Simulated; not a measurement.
# Pt: geometry relaxation (part 3 of 3)

Continued. System: Pt (slab, 16 atoms in the cell). Method: DFT PBE+D3(BJ), scalar-relativistic, plane waves, PAW, no spin polarisation; cutoff 420 eV, 5×5×1 k-mesh, Gaussian smearing of 0.1 eV. The structure derives from an entry of the Crystallography Open Database. The input holds or restrains some coordinates. It belongs to a series of runs on one base structure; here: clean slab, lower half held.

Geometry of the input (Å; fractional positions):
```
5.5557  0.0000  0.0000
0.0000  5.5557  0.0000
0.0000  0.0000  22.8927
Pt 0.2500  0.2500  0.3713
Pt 0.2500  0.7500  0.3713
Pt 0.7500  0.2500  0.3713
Pt 0.7500  0.7500  0.3713
Pt 0.5000  0.5000  0.4571
Pt 0.5000  0.0000  0.4571
Pt 0.0000  0.5000  0.4571
Pt 0.0000  0.0000  0.4571
Pt 0.7500  0.7500  0.5429
Pt 0.7500  0.2500  0.5429
Pt 0.2500  0.7500  0.5429
Pt 0.2500  0.2500  0.5429
Pt 0.0000  0.0000  0.6287
Pt 0.0000  0.5000  0.6287
Pt 0.5000  0.0000  0.6287
Pt 0.5000  0.5000  0.6287
```

Output, continued
```
  k-point 2: bands = ["-94.3109", "-94.3063", "-94.2973", "-94.2940", "-94.2763", "-94.2740", "-94.2679", "-94.2646", "-93.5962", "-93.5928", "-93.5854", "-93.5821", "-93.5487", "-93.5454", "-93.5380", "-93.5346", "-48.6890", "-48.6768", "-48.6760", "-48.6754", "-48.6715", "-48.6616", "-48.6324", "-48.5609", "-48.5558", "-48.5247", "-48.5204", "-48.4968", "-48.4903", "-48.4894", "-48.4727", "-48.4508", "-48.4505", "-48.4386", "-48.4273", "-48.4269", "-48.4215", "-48.4052", "-48.3450", "-48.3431",
      "-47.9950", "-47.9908", "-47.9489", "-47.9442", "-47.9240", "-47.9083", "-47.8770", "-47.8603", "-47.8530", "-47.8369", "-47.8054", "-47.7884", "-47.7660", "-47.7611", "-47.7176", "-47.7125", "-47.6791", "-47.6736", "-47.6643", "-47.6608", "-47.6322", "-47.6267", "-47.6165", "-47.6124", "-4.3044", "-3.4187", "-2.8002", "-2.5574", "-1.9181", "-1.9102", "-1.8141", "-1.8051", "-1.7861", "-1.6453", "-1.6087", "-1.5755", "-1.5366", "-1.4137", "-1.2746", "-1.2348",
      "-1.2116", "-0.5766", "-0.5128", "-0.4951", "-0.3894", "-0.3399", "-0.3260", "-0.2704", "-0.2128", "0.1626", "0.2897", "0.3247", "0.3419", "0.3662", "0.6920", "0.7057", "0.7475", "0.7714", "0.8108", "0.8551", "0.9884", "1.0001", "1.0329", "1.1407", "1.1858", "1.1971", "1.2130", "1.5358", "1.5964", "1.6188", "1.7546", "1.7578", "1.9104", "2.0434", "2.0560", "2.0945", "2.2515", "2.3506", "2.4156", "2.4157",
      "2.4208", "2.6235", "2.6769", "2.6963", "2.7923", "2.8327", "2.8361", "2.8534", "3.0735", "3.0778", "3.2002", "3.2191", "3.3609", "3.5983", "3.6510", "3.6688", "3.6918", "3.7251", "3.9355", "3.9454", "3.9916", "4.2551", "4.2842", "4.3034", "4.3035", "4.3386", "4.4105", "4.4159", "4.5158", "4.7264", "6.4113", "6.6447", "6.6586", "7.0758", "7.0837", "7.4900", "7.5023", "7.5390", "8.6395", "8.6509",
      "8.6744", "9.2770", "9.2866", "10.0653", "10.0873", "10.2719", "10.2794", "10.5420", "10.6069", "11.5288", "11.5648", "11.6911", "11.8856"]
  k-point 5: bands = ["-94.3062", "-94.3021", "-94.3021", "-94.2983", "-94.2733", "-94.2707", "-94.2707", "-94.2678", "-93.5924", "-93.5891", "-93.5891", "-93.5858", "-93.5450", "-93.5417", "-93.5417", "-93.5383", "-48.6558", "-48.6487", "-48.6487", "-48.6373", "-48.6109", "-48.6109", "-48.5996", "-48.5831", "-48.5539", "-48.5239", "-48.5239", "-48.5234", "-48.5133", "-48.4959", "-48.4959", "-48.4762", "-48.4470", "-48.4361", "-48.4303", "-48.4303", "-48.4179", "-48.4179", "-48.4135", "-48.4113",
      "-47.9181", "-47.9181", "-47.9136", "-47.9131", "-47.8709", "-47.8709", "-47.8661", "-47.8655", "-47.8478", "-47.8466", "-47.8423", "-47.8423", "-47.7999", "-47.7988", "-47.7941", "-47.7941", "-47.6734", "-47.6689", "-47.6689", "-47.6650", "-47.6263", "-47.6215", "-47.6215", "-47.6171", "-3.4010", "-2.6044", "-2.6044", "-2.0910", "-1.9421", "-1.6672", "-1.6672", "-1.2519", "-1.1749", "-1.1251", "-1.1181", "-0.9676", "-0.9676", "-0.9404", "-0.8982", "-0.8982",
      "-0.8739", "-0.6242", "-0.6242", "-0.5896", "-0.4864", "-0.3778", "-0.2372", "-0.2372", "-0.1887", "-0.0522", "-0.0522", "0.0304", "0.1758", "0.2447", "0.3026", "0.3026", "0.4448", "0.6706", "0.6706", "0.7640", "0.8467", "0.8509", "0.8509", "1.2305", "1.2904", "1.3640", "1.5915", "1.6027", "1.6027", "1.6670", "1.6670", "1.8101", "1.8101", "1.8524", "1.8524", "1.9821", "2.0508", "2.1343", "2.1576", "2.2410",
      "2.2410", "2.2745", "2.3333", "2.4160", "2.5890", "2.6080", "2.6080", "2.7413", "2.8312", "2.8312", "2.8653", "2.8810", "2.8810", "2.8859", "2.9395", "2.9842", "3.2640", "3.3153", "3.4608", "3.4827", "3.4827", "3.5046", "3.5046", "3.6967", "3.9703", "4.3220", "4.3220", "4.3718", "4.3996", "4.4673", "4.4673", "5.2083", "5.3833", "6.1854", "6.1854", "7.0680", "7.6393", "8.5361", "8.5361", "9.2559",
      "9.8592", "10.9851", "10.9851", "11.2193", "11.3367", "11.3367", "11.4656", "11.8831", "12.0954", "12.3652", "12.3652", "12.4723", "12.4723"]
--- Relaxed structure (3 steps of the walk, 2 accepted, 0 SCFs on fresh bases) ---
  F+E_penalty+E_count = -200370.00748330 eV   max|allowed force component| = 1.214e-2 eV/Å
  atoms:
    - { symbol: Pt, position: [0.25000000000000006, 0.25000000000000006, 0.37129669769999996] }
    - { symbol: Pt, position: [0.25000000000000006, 0.7500000000000001, 0.37129669769999996] }
    - { symbol: Pt, position: [0.7500000000000001, 0.25000000000000006, 0.37129669769999996] }
    - { symbol: Pt, position: [0.7500000000000001, 0.7500000000000001, 0.37129669769999996] }
    - { symbol: Pt, position: [0.5000000000000001, 0.5000000000000001, 0.45709889919999996] }
    - { symbol: Pt, position: [0.5000000000000001, 0.0, 0.45709889919999996] }
    - { symbol: Pt, position: [0.0, 0.5000000000000001, 0.45709889919999996] }
    - { symbol: Pt, position: [0.0, 0.0, 0.45709889919999996] }
    - { symbol: Pt, position: [0.7500000000000001, 0.7500000000000001, 0.5425091308161439] }
    - { symbol: Pt, position: [0.7500000000000001, 0.25000000000000006, 0.5425091308161439] }
    - { symbol: Pt, position: [0.25000000000000006, 0.7500000000000001, 0.5425091308161439] }
    - { symbol: Pt, position: [0.25000000000000006, 0.25000000000000006, 0.5425091308161439] }
    - { symbol: Pt, position: [2.946579394537993e-34, -4.333204991967637e-35, 0.6269500555134588] }
    - { symbol: Pt, position: [3.423231943654433e-34, 0.5000000000000001, 0.6269500555134588] }
    - { symbol: Pt, position: [0.5000000000000001, 3.899884492770873e-35, 0.6269500555134588] }
    - { symbol: Pt, position: [0.5000000000000001, 0.5000000000000001, 0.6269500555134588] }
```

Trajectory as extended XYZ (Å, eV, eV/Å), 3 frames, from step=1 to step=3
```
16
Lattice="5.5557 0.0000 0.0000 0.0000 5.5557 0.0000 0.0000 0.0000 22.8927" Properties=species:S:1:pos:R:3:forces:R:3 step=1 energy=-200369.99400
Pt    1.3889    1.3889    8.5000    0.0000   0.0000   0.2050
Pt    1.3889    4.1668    8.5000    0.0000   0.0000   0.2050
Pt    4.1668    1.3889    8.5000    0.0000   0.0000   0.2050
Pt    4.1668    4.1668    8.5000    0.0000   0.0000   0.2050
Pt    2.7779    2.7779   10.4642    0.0000   0.0000  -0.1361
Pt    2.7779    0.0000   10.4642    0.0000   0.0000  -0.1361
Pt    0.0000    2.7779   10.4642    0.0000   0.0000  -0.1361
Pt    0.0000    0.0000   10.4642    0.0000   0.0000  -0.1361
Pt    4.1668    4.1668   12.4285    0.0000   0.0000   0.1361
Pt    4.1668    1.3889   12.4285    0.0000   0.0000   0.1361
Pt    1.3889    4.1668   12.4285    0.0000   0.0000   0.1361
Pt    1.3889    1.3889   12.4285    0.0000   0.0000   0.1361
Pt    0.0000    0.0000   14.3927    0.0000   0.0000  -0.2050
Pt    0.0000    2.7779   14.3927    0.0000   0.0000  -0.2050
Pt    2.7779    0.0000   14.3927    0.0000   0.0000  -0.2050
Pt    2.7779    2.7779   14.3927    0.0000   0.0000  -0.2050
16
Lattice="5.5557 0.0000 0.0000 0.0000 5.5557 0.0000 0.0000 0.0000 22.8927" Properties=species:S:1:pos:R:3:forces:R:3 step=2 energy=-200369.98969 accepted=F
Pt    1.3889    1.3889    8.5000    0.0000   0.0000   0.1868
Pt    1.3889    4.1668    8.5000    0.0000   0.0000   0.1868
Pt    4.1668    1.3889    8.5000    0.0000   0.0000   0.1868
Pt    4.1668    4.1668    8.5000    0.0000   0.0000   0.1868
Pt    2.7779    2.7779   10.4642    0.0000   0.0000  -0.2647
Pt    2.7779    0.0000   10.4642    0.0000   0.0000  -0.2647
Pt    0.0000    2.7779   10.4642    0.0000   0.0000  -0.2647
Pt    0.0000    0.0000   10.4642    0.0000   0.0000  -0.2647
Pt    4.1668    4.1668   12.4098    0.0000   0.0000  -0.1741
Pt    4.1668    1.3889   12.4098    0.0000   0.0000  -0.1741
Pt    1.3889    4.1668   12.4098    0.0000   0.0000  -0.1741
Pt    1.3889    1.3889   12.4098    0.0000   0.0000  -0.1741
Pt    0.0000    0.0000   14.3116    0.0000   0.0000   0.2519
Pt    0.0000    2.7779   14.3116    0.0000   0.0000   0.2519
Pt    2.7779    0.0000   14.3116    0.0000   0.0000   0.2519
Pt    2.7779    2.7779   14.3116    0.0000   0.0000   0.2519
16
Lattice="5.5557 0.0000 0.0000 0.0000 5.5557 0.0000 0.0000 0.0000 22.8927" Properties=species:S:1:pos:R:3:forces:R:3 step=3 energy=-200370.00748
Pt    1.3889    1.3889    8.5000    0.0000   0.0000   0.1967
Pt    1.3889    4.1668    8.5000    0.0000   0.0000   0.1967
Pt    4.1668    1.3889    8.5000    0.0000   0.0000   0.1967
Pt    4.1668    4.1668    8.5000    0.0000   0.0000   0.1967
Pt    2.7779    2.7779   10.4642    0.0000   0.0000  -0.1971
Pt    2.7779    0.0000   10.4642    0.0000   0.0000  -0.1971
Pt    0.0000    2.7779   10.4642    0.0000   0.0000  -0.1971
Pt    0.0000    0.0000   10.4642    0.0000   0.0000  -0.1971
Pt    4.1668    4.1668   12.4195    0.0000   0.0000  -0.0118
Pt    4.1668    1.3889   12.4195    0.0000   0.0000  -0.0118
Pt    1.3889    4.1668   12.4195    0.0000   0.0000  -0.0118
Pt    1.3889    1.3889   12.4195    0.0000   0.0000  -0.0118
Pt    0.0000    0.0000   14.3526    0.0000   0.0000   0.0121
Pt    0.0000    2.7779   14.3526    0.0000   0.0000   0.0121
Pt    2.7779    0.0000   14.3526    0.0000   0.0000   0.0121
Pt    2.7779    2.7779   14.3526    0.0000   0.0000   0.0121
```

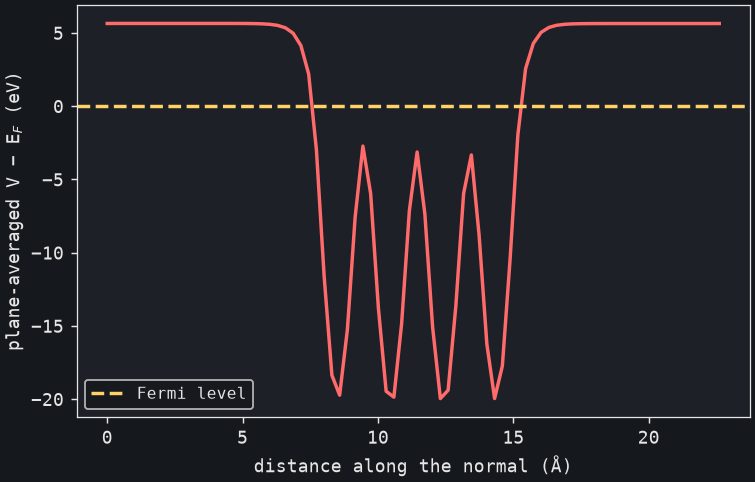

**Figure 1.** Plane average of the electrostatic potential energy of an electron across the cell, from the Fermi level. The vacuum level lies 5.64 eV above the Fermi level.

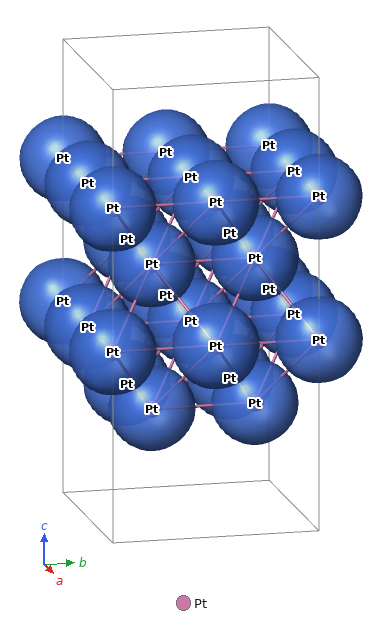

**Figure 2.** Isosurface of the valence charge density (pseudo) at 0.5 e/Å³ (blue), seen slightly off an axis. Sticks mark near contacts. At this value the density breaks into separate islands; it holds about 85 % of the electrons treated as valence (semicore included). It is pinched off along the Pt–Pt (2.76 Å) contacts. On the grid the lowest density along these lines, outside the cores, is 0.39 e/Å³ (Pt–Pt, 2.76 Å). In a PAW calculation such maps are meaningful between the atoms, not at the nuclei.

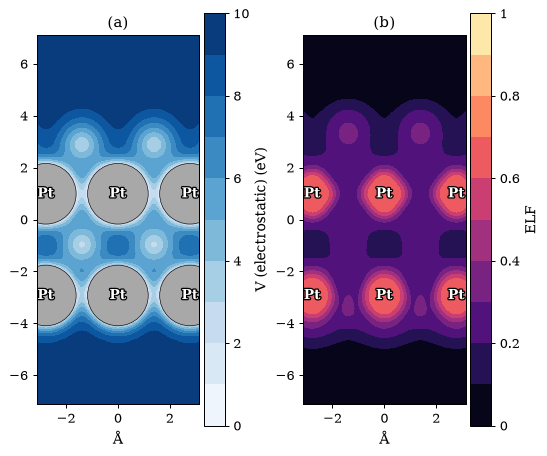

**Figure 3.** (a) electrostatic potential (local pseudopotential plus Hartree) felt by an electron; (b) electron localisation function on the (100) plane of the calculation cell, a cut from vacuum to vacuum. Grey discs, where drawn, cover atomic cores. The section cuts through Pt sites. Pt–Pt (2.78 Å): the ELF is about 0.30 at the midpoint; no shared electron pair. The strong features right at Pt lie inside the PAW spheres (semicore, d or f shells) and say nothing about bonding.

Key numbers

- outcome: converged under the restraints of the input
- electrons treated: 288
- free energy: −200370.0075 eV
- work function, top face: 5.64 eV
- work function, bottom face: 5.65 eV
- Fermi energy: 4.243 eV
- gap on the k-point mesh: none (metallic)
- final volume: 706.61 Å³
- work function (upper face): 5.64 eV
- largest force (length of the vector) at the end, held atoms and coordinates included: 0.197 eV/Å
- hardware: 4 threads of Intel Xeon (Sapphire Rapids), 192 GiB of memory available, shared host
- wall time: 62 s (CPU time 4 min)
- peak memory: 2.5 GiB

Notes

Warnings of the run: the exchange-correlation potential is rough where the density is thin. Spin–orbit coupling is left out, which matters for Pt.
